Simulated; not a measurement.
# Energy of AlGaN2 along a shift of atoms along one path

System: AlGaN2 (Pm, 4 atoms in the cell).
Method: DFT r2SCAN, scalar-relativistic, plane waves, PAW, no spin polarisation.

The 7 runs differ only in the geometry, by a shift of atoms along one path in a fixed cell. The shift s is measured from run 4: Ga2 moves along the Cartesian direction (0.80, 0.00, 0.59). The structure derives from a Materials Project entry.

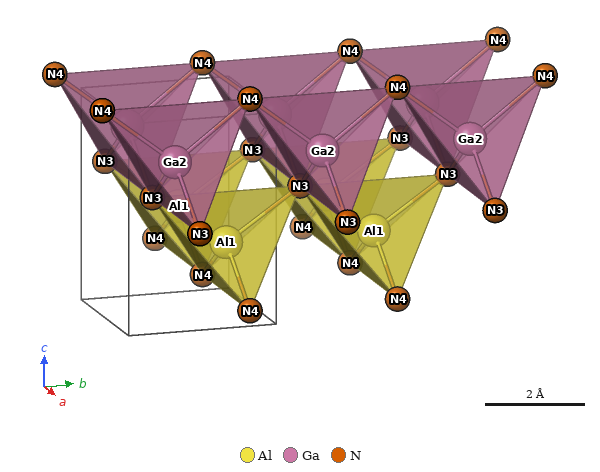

Figure 1. The structure of run 4 (polyhedral view of the cell of the calculation, repeated 2 × 2 × 1, seen slightly off an axis; polyhedra are completed across the faces of the cell; atoms are numbered from 1 in the order of the input). An atom can appear more than once, as a periodic image.

**Input of run 4**
```yaml
crystal:
  lattice:
    - [3.1408770487, 0.0, 0.0]
    - [0.0, 3.1408770487, 0.0]
    - [0.0, 0.0, 4.42383794]
  atoms:
    - { symbol: Al, position: [0.5, 0.5, 0.5] }
    - { symbol: Ga, position: [-0.0256260368, 0.0, -0.0134144712] }
    - { symbol: "N", position: [0.5, 0.0, 0.73826481] }
    - { symbol: "N", position: [0.0, 0.5, 0.26173519] }
basis:
  ecutwfc: 500
kpoints:
  mp_grid: { grid: [8, 8, 6] }
hamiltonian:
  xc: r2scan
scf:
  occupations: { method: gaussian, width: 0.05 }
output:
  forces: true
  stress: true
  eigenvalues: true
```

Command:
```bash
dft run input.yaml --threads 1 --pin off --max-ram 2560MiB --backend cpu --events-out ev --progress --plain --runs-dir out
```

Lattice vectors (Å) and fractional positions of run 4:
```
   3.140877    0.000000    0.000000
   0.000000    3.140877    0.000000
   0.000000    0.000000    4.423838
Al  0.500000  0.500000  0.500000
Ga -0.025626  0.000000 -0.013414
N   0.500000  0.000000  0.738265
N   0.000000  0.500000  0.261735
```

Run 2 differs from it as follows:
```diff
-    - { symbol: Ga, position: [-0.0256260368, 0.0, -0.0134144712] }
+    - { symbol: Ga, position: [-0.0448455645, 0.0, -0.0234753247] }
```

**Results, with one run withheld**

```csv
run,shift s of Ga2 (Å),"free energy per atom, from the lowest run given (meV)",pressure (GPa),gap on the mesh (eV),force along the path (eV/Å)
1,−0.1000,102.58,2.92,2.86,4.890
2,−0.0750,?,?,?,?
3,−0.0500,51.62,1.35,3.03,3.313
4,0.0000,18.64,0.34,3.17,2.003
5,0.1500,0.00,−0.23,3.27,−0.761
6,0.2000,13.60,0.16,3.15,−1.396
7,0.2500,34.46,0.74,2.99,−1.925
```

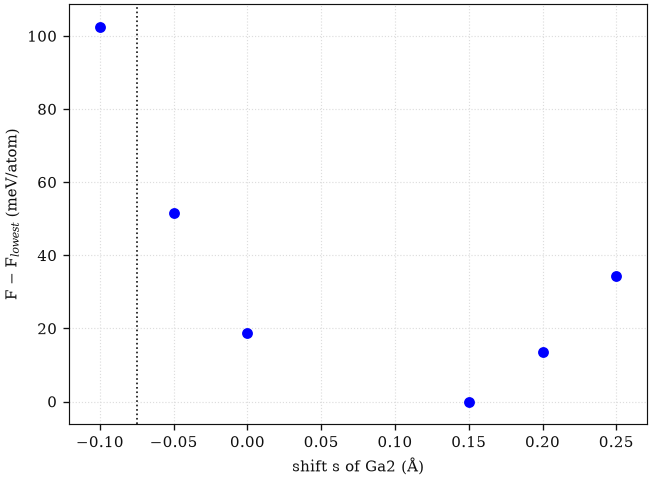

Figure 2. Free energy per atom of the runs given; the dotted line marks run 2.

What should run 2 give?

A cubic polynomial in the coordinate, fitted to the 6 runs given, misses them by at most 0.28 meV per atom. With x = s − 0.0750, it reads F = −4.1655 − 108.12 x + 2370.1 x² − 2823.8 x³ (meV per atom). At run 2 it gives 74.91 meV per atom, and the run itself gives 74.63. The slope of the fit gives a force −dF/ds of 4.039 eV/Å along the path (summed over the atoms that move), and the printed forces give 4.065 eV/Å. The fit has its minimum at s = 0.0988 Å. The gap on the mesh lies between 2.86 eV (run 1) and 3.27 eV (run 5); run 2 has 2.95 eV. These are gaps of this functional on this mesh, which can miss the band edges; they aren't the measured gap.

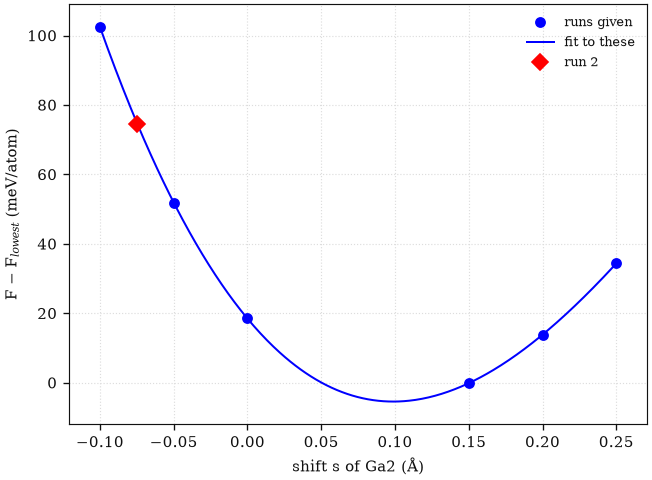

Figure 3. The fit and the withheld run.

**Output, shortened to warnings, some set-up lines, iterations and results (run 2)**
```
Basis set: ecut = 500 eV, 1093 PW (Γ), exchange–correlation on 96×96×144 points (64 copies of the dense FFT grid, shifted against one another)
Symmetry: 2 space group operations
k-points: 130 of 384 (time reversal used)
Initial density: superposition of atomic densities (neutral atoms: chi_scale 0, normalization atom), corrected by the library's trained network
[...]
SCF iter   1: F=—  HF=-5104.388715 eV  |F-HF|=—  |Δ(HF+E_count)|=         —  Δρ=9.86e-3  dr2=2.53e-2  dr2_τ=2.56e-1  ethr=1.77e-3  ⟨swp⟩=5.5  Hψ=11285  notcnv=0
SCF iter   2: F=—  HF=-5104.489594 eV  |F-HF|=—  |Δ(HF+E_count)|=   1.01e-1  Δρ=4.48e-3  dr2=4.78e-3  dr2_τ=2.29e-4  ethr=9.71e-5  ⟨swp⟩=2.2  Hψ=5481  notcnv=0
SCF iter   3: F=—  HF=-5104.489463 eV  |F-HF|=—  |Δ(HF+E_count)|=   1.31e-4  Δρ=2.65e-3  dr2=1.18e-3  dr2_τ=7.47e-5  ethr=1.84e-5  ⟨swp⟩=2.0  Hψ=4046  notcnv=0
SCF iter   4: F=—  HF=-5104.489455 eV  |F-HF|=—  |Δ(HF+E_count)|=   8.38e-6  Δρ=7.15e-4  dr2=2.49e-4  dr2_τ=5.91e-5  ethr=4.54e-6  ⟨swp⟩=2.2  Hψ=3742  notcnv=0
SCF iter   5: F=—  HF=-5104.489401 eV  |F-HF|=—  |Δ(HF+E_count)|=   5.34e-5  Δρ=2.08e-4  dr2=2.01e-5  dr2_τ=2.77e-6  ethr=9.59e-7  ⟨swp⟩=2.0  Hψ=3792  notcnv=0
SCF iter   6: F=—  HF=-5104.489396 eV  |F-HF|=—  |Δ(HF+E_count)|=   5.15e-6  Δρ=6.57e-5  dr2=1.09e-6  dr2_τ=1.16e-7  ethr=7.75e-8  ⟨swp⟩=2.0  Hψ=2863  notcnv=0
SCF iter   7: F=—  HF=-5104.489396 eV  |F-HF|=—  |Δ(HF+E_count)|=   1.27e-7  Δρ=3.33e-5  dr2=4.62e-7  dr2_τ=2.63e-8  ethr=4.19e-9  ⟨swp⟩=2.0  Hψ=3690  notcnv=0
SCF iter   8: F=-5104.489396 eV  HF=-5104.489396 eV  |F-HF|=6.12e-9  |Δ(HF+E_count)|=   5.43e-8  Δρ=6.18e-6  dr2=1.34e-8  dr2_τ=1.88e-10  ethr=3.85e-10  ⟨swp⟩=3.0  Hψ=8227  …
SCF 1 converged in 8 iterations: F = -5104.489396 eV  dr2 = 1.34e-8
SCF converged after 8 iterations
Free energy (F): -5104.489396 eV
Harris-Foulkes:  -5104.489396 eV  (|F-HF|=6.12e-9)
Internal energy: -5104.489396 eV  (E = F + TS)
E sigma→0 (E₀):  -5104.489396 eV
Fermi energy:    9.862887 eV
--- Per-component energies (eV) ---
  E_band       = -13.871676
  E_kinetic    = 407.875232
  E_local      = -2477.105733  (includes V_loc(G=0)·N_el)
  E_nonlocal   = 530.581864
  E_hartree    = 1124.212650
  E_xc         = -220.745569
  E_vxc        = -262.966314  (∫ρ·V_xc dr)
  E_paw        = -2739.287904  (= ΣΔE_a)
  E_vpaw       = -474.947701  (= ΣTr[D̂ρ^β])
  E_aug_tail   = -0.000003  (compensation charges beyond the density's cutoff)
  E_vtau       = 14.267805  (kinetic-family band-sum trace: ∫τ·v_τ [+ j·A + Jᵃ·Aᵃ] dr)
  E_ewald      = -1729.247626
  E_core_change = -0.772307  (= ΣΔE_core)
  E_smearing   = -0.000000  (= −TS)
  E_closure    = -0.000000  (closes the sum)
  Σ components = -5104.489396   (vs F -5104.489396, Δ=0.00e0)
--- Forces (eV/Å), atoms counted from 1 ---
  atom   1  Al    -0.19290903     0.00000000    -0.96043684
  atom   2  Ga     2.83503994     0.00000000     3.00418785
  atom   3  N     -2.31384033     0.00000000    -1.30850531
  atom   4  N     -0.32829216     0.00000000    -0.73525537
  max |Σ_I F_I| component: 9.68e-6 eV/Å
--- Stress (GPa, compression-positive) ---
        7.205014       0.000000       7.239096
        0.000000      -2.957679       0.000000
        7.239087       0.000000       1.927992
  P = ⅓ Tr σ = 2.0584 GPa (20.584 kbar)
```

Time and hardware: 7 timed runs behind this (r2SCAN single point; inputs of 4 atoms) took 29 to 36 s of wall time each (median 33 s), on one thread of Intel Xeon at 2.5 GHz (Skylake/Cascade Lake). The hosts were shared with other jobs. The program was a development build.
